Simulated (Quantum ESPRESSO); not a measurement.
**Energy of FePt along an even scaling of the cell**

System: FePt (P4/mmm, 2 atoms in the cell).
Method: Kohn-Sham DFT of a periodic cell, PBEsol, GBRV 1.5 PBEsol, spin-polarised (Quantum ESPRESSO 7.5).

The 7 runs differ only in the geometry, by an even scaling of the cell at fixed fractional positions. The structure derives from an entry of the Crystallography Open Database.

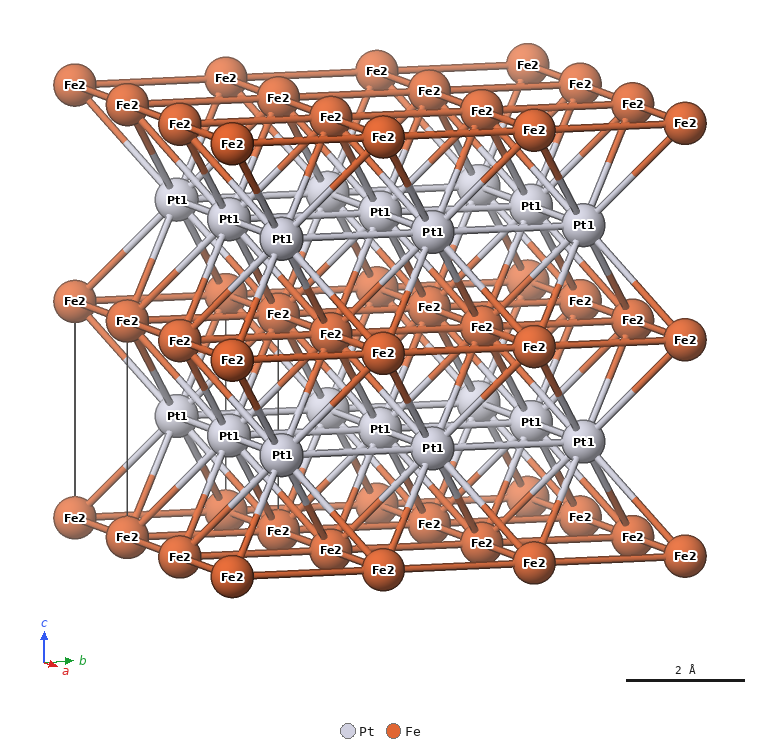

Figure 1. The structure of run 4 (ball-and-stick view of the cell of the calculation, repeated 3 × 3 × 2, seen slightly off an axis; atoms are numbered from 1 in the order of the input). An atom can appear more than once, as a periodic image.

## Input file of run 4
```
&CONTROL
  calculation = 'scf'
  prefix = 'pwscf'
  outdir = './tmp'
  pseudo_dir = './pseudo'
  tprnfor = .true.
  tstress = .true.
  disk_io = 'low'
/
&SYSTEM
  ibrav = 0
  celldm(1) = 8
  nat = 2
  ntyp = 2
  ecutwfc = 56
  ecutrho = 448
  nbnd = 27
  occupations = 'smearing'
  smearing = 'fd'
  degauss = 0.00367493
  nspin = 2
  starting_magnetization(1) = 0
  starting_magnetization(2) = 0.1875
/
&ELECTRONS
  conv_thr = 4d-10
  electron_maxstep = 120
  mixing_beta = 0.3
/
ATOMIC_SPECIES
Pt   195.0840 pt_pbesol_v1.4.uspp.F.UPF
Fe    55.8450 fe_pbesol_v1.5.uspp.F.UPF
CELL_PARAMETERS alat
  0.6433336375523   0.0000000000000   0.0000000000000
  0.0000000000000   0.6433336375523   0.0000000000000
  0.0000000000000   0.0000000000000   0.8787226479510
ATOMIC_POSITIONS crystal
Pt     0.5000000000    0.5000000000    0.5000000000
Fe     0.0000000000    0.0000000000    0.0000000000
K_POINTS automatic
10 10 7 0 0 0
```

## File pp_density.in of run 4
```
&INPUTPP
  prefix = 'pwscf'
  outdir = './tmp'
  filplot = 'density.dat'
  plot_num = 0
/
&PLOT
  nfile = 1
  filepp(1) = 'density.dat'
  iflag = 3
  output_format = 6
  fileout = 'density.cube'
/
```

## File pp_potential.in of run 4
```
&INPUTPP
  prefix = 'pwscf'
  outdir = './tmp'
  filplot = 'potential.dat'
  plot_num = 11
/
&PLOT
  nfile = 1
  filepp(1) = 'potential.dat'
  iflag = 3
  output_format = 6
  fileout = 'potential.cube'
/
```

## File pp_spin.in of run 4
```
&INPUTPP
  prefix = 'pwscf'
  outdir = './tmp'
  filplot = 'spin.dat'
  plot_num = 6
/
&PLOT
  nfile = 1
  filepp(1) = 'spin.dat'
  iflag = 3
  output_format = 6
  fileout = 'spin.cube'
/
```

Command:
```bash
OMP_NUM_THREADS=1 mpirun -n 2 pw.x -nk 2 -in pw.in > pw.out
OMP_NUM_THREADS=1 mpirun -n 1 pp.x -in pp_density.in > pp_density.out
OMP_NUM_THREADS=1 mpirun -n 1 pp.x -in pp_potential.in > pp_potential.out
OMP_NUM_THREADS=1 mpirun -n 1 pp.x -in pp_spin.in > pp_spin.out
```

Lattice vectors (Å) and fractional positions of run 4:
```
   2.723500    0.000000    0.000000
   0.000000    2.723500    0.000000
   0.000000    0.000000    3.720000
Pt  0.500000  0.500000  0.500000
Fe  0.000000  0.000000  0.000000
```

Run 6 has the same physical settings and fractional positions; its lattice vectors (Å) are:
```
   2.759340    0.000000    0.000000
   0.000000    2.759340    0.000000
   0.000000    0.000000    3.768953
```

## Results, with one run withheld

```csv
run,volume per atom (Å³),"free energy per atom, from the lowest run given (meV)",pressure (GPa)
1,12.969,12.04,8.82
2,13.245,1.53,3.24
3,13.521,0.00,−1.63
4,13.796,6.31,−5.87
5,14.072,19.48,−9.62
6,14.348,?,?
7,14.624,63.36,−15.84
```

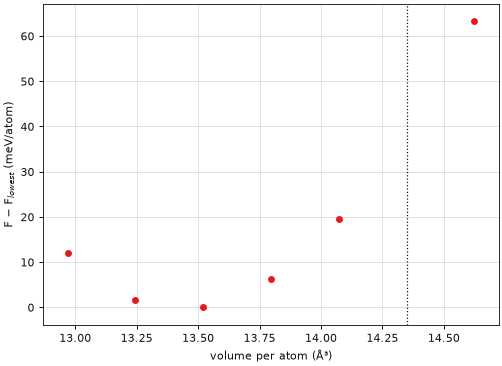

Figure 2. Free energy per atom of the runs given; the dotted line marks run 6.

What should run 6 give?

A cubic polynomial in V^(−2/3) (the Birch–Murnaghan form), fitted to the 6 runs given, misses them by at most 0.02 meV per atom. With x = V^(−2/3) − 0.17477 Å⁻², it reads F = 2.9186 − 3021.4 x + 6.7965e+05 x² + 2.5775e+06 x³ (meV per atom). At run 6 it gives 38.77 meV per atom, and the run itself gives 38.74. The slope of the fit gives a pressure −dF/dV of −12.80 GPa there, and the run prints −12.94 GPa. The two needn't agree exactly: the fit is approximate, and the printed stress carries an error of its own. The fit has its minimum at 13.433 Å³ per atom, where V d²F/dV² gives 231 GPa. Cell shape and fractional positions are held, so this is the stiffness under even scaling; the relaxed bulk modulus wasn't computed.

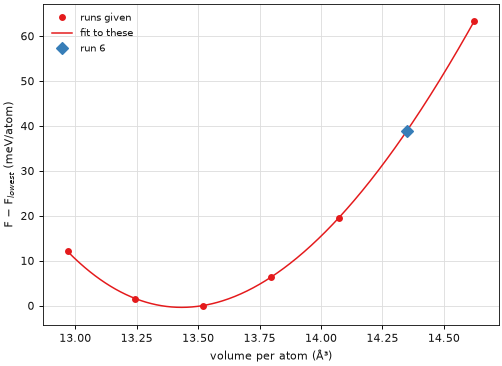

Figure 3. The fit and the withheld run.

## Some lines of the output (run 6)
```
[...]
     total energy              =    -460.77795414 Ry
     total energy              =    -460.77775778 Ry
     total energy              =    -460.77882207 Ry
     total energy              =    -460.77887188 Ry
     total energy              =    -460.77883438 Ry
     total energy              =    -460.77887111 Ry
     total energy              =    -460.77887191 Ry
     total energy              =    -460.77887200 Ry
     total energy              =    -460.77887201 Ry
     the Fermi energy is    18.8763 ev
!    total energy              =    -460.77887202 Ry
     The total energy is F=E-TS. E is the sum of the following terms:
     Computing stress (Cartesian axis) and pressure
          total   stress  (Ry/bohr**3)                   (kbar)     P=     -129.38
```

Notes on the run: negative rho. Spin–orbit coupling is left out, which matters for Pt.

Run times: 7 timed runs behind this (PBEsol single point; inputs of 2 atoms) needed 40 to 46 s of wall time each (median 42 s), on 2 MPI ranks of Arm Neoverse V2. The hosts were shared, so the times are rough.
